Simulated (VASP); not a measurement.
The compound is InSe (space group R3m, No. 160), taken as an entry of the Crystallography Open Database, as set up for an electronic-structure calculation.

Space group R3m:H (No. 160). a = 4.000 Å, b = 4.000 Å, c = 25.320 Å, α = 90.00°, β = 90.00°, γ = 120.00°
```
atom  site  symmetry       x       y       z
  In    3a        3m  0.0000  0.0000  0.1114
  In    3a        3m  0.0000  0.0000  0.0000
  Se    3a        3m  0.6667  0.3333  0.1614
  Se    3a        3m  0.3333  0.6667  0.2832
```

Describe the stacking along c, with columns A (0, 0), B (1/3, 2/3), C (2/3, 1/3) of the hexagonal mesh.

In(A) – In(A) – Se(C) – Se(B) – In(C) – In(C) – Se(B) – Se(A) – In(B) – In(B) – Se(A) – Se(C) (twelve layers in 25.32 Å).

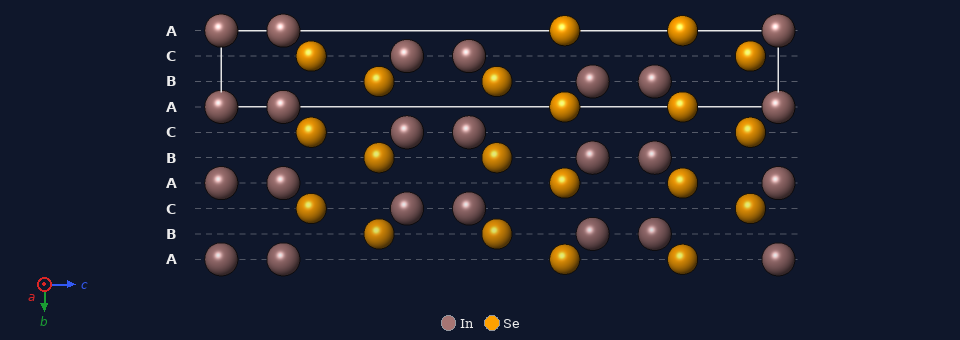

Projection along an edge of the hexagonal mesh, stacking direction c to the right. The dashed lines mark the three columns A (0, 0), B (1/3, 2/3) and C (2/3, 1/3). The sequence starts with the first layer at or above the cell's origin.

Run time: the PBE single point behind this (4 atoms in its input) took 11 min on one MPI rank of Intel Xeon Platinum 8488C (Sapphire Rapids). Launch command: `mpirun -np 1 vasp_std > vasp.out`. The host was shared with other jobs, which can slow a run.
